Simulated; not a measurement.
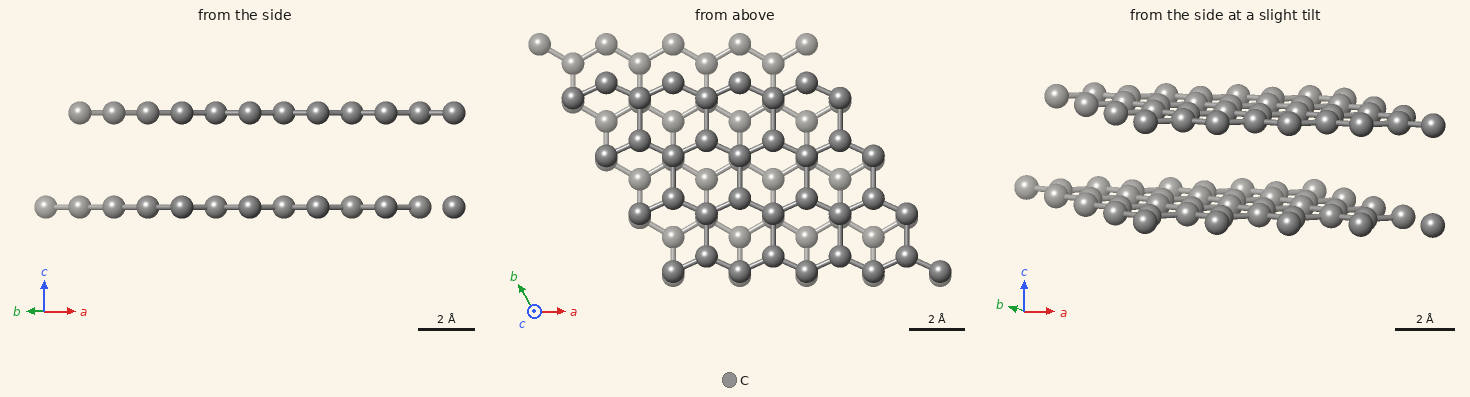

A ball-and-stick picture of a periodic sheet, seen from the side, from above and from the side at a slight tilt. The surface normal points up in side views; the vacuum is left out. 4×4 cells are drawn in the plane, with atoms at the edges repeated.

The cell holds 4 C.

Q: How far does the slab extend along the normal?

A: About 3.4 Å from the lowest to the highest atom.

Q: What layers make up the slab, from top to bottom?

A: Two planes: C / C.

Q: What bonds hold it together?

A: C is coordinated by three C in a distorted trigonal planar arrangement at about 1.3 to 1.6 Å. The contacts within bonding distance build C layers parallel to the surface.

Source of the structure: a structure listed in the Materials Project. The cell was then strained or its atoms displaced on purpose. It went into a calculation with the program.

At this level of theory the run's own cell isn't at rest (forces up to 6.7 eV/Å), so its distances can differ from those at equilibrium, the more so the softer the solid.

The PBE single point behind this (4 atoms in its input) took 40 s of wall time on one thread (processor not recorded). Launch command: `dft run input.yaml --threads 1 --pin off --max-ram 1331MiB --backend cpu --events-out ev --progress --plain --runs-dir out`. The program was a development build.
